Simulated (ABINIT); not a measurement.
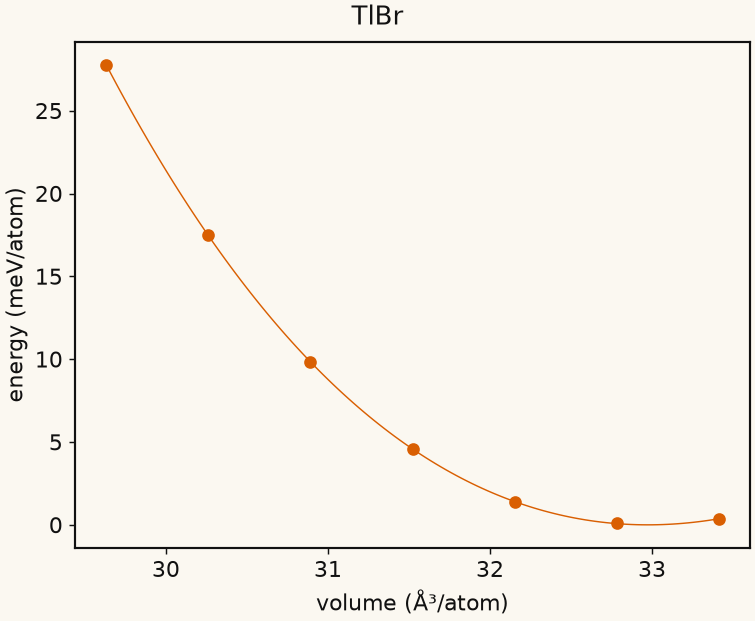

The plot gives the computed energy against volume for TlBr, space group Pm-3m (No. 221).

Structure:
```
CELL_PARAMETERS angstrom
3.98000 0.00000 0.00000
0.00000 3.98000 0.00000
0.00000 0.00000 3.98000
ATOMIC_POSITIONS crystal
Tl 0.00000 0.00000 0.00000
Br 0.50000 0.50000 0.50000
```

Method: plane-wave DFT, spinors without magnetism; energies at scaled volumes of the given cell, shape and fractions fixed, counted from the fit's minimum, third-order Birch-Murnaghan fit (ABINIT 10.8.3). Level: PBE, spin-orbit coupling, no spin polarisation.

```
         setting                      value
          k mesh                      7×7×7
     occupations                Fermi–Dirac
  smearing width                    0.05 eV
      potentials        JTH PAW PBE v2.0 sp
     wave cutoff                   408.2 eV
program settings  ecut fine grid 816.342 eV
```

From this curve and the settings, what does the calculation give for the pressure at the same points?

The pressure falls from 2.96 GPa at volume 29.63 Å³/atom to −0.30 GPa at 33.41 Å³/atom, and changes sign near 32.93 Å³/atom.

```tsv
volume (Å³/atom)	pressure (GPa)
29.63	2.96
30.26	2.24
30.89	1.60
31.52	1.04
32.15	0.53
32.78	0.09
33.41	-0.30
```

Caveats: pressures at fixed basis lie under the slope of the energies.

Run time: the PBE equation of state with spin-orbit coupling behind this (2 atoms in its input) needed 2.6 min of wall time on one thread of Arm Neoverse V1. The command was `abinit run.abi > log 2>&1`. The host was shared, so the time is rough.
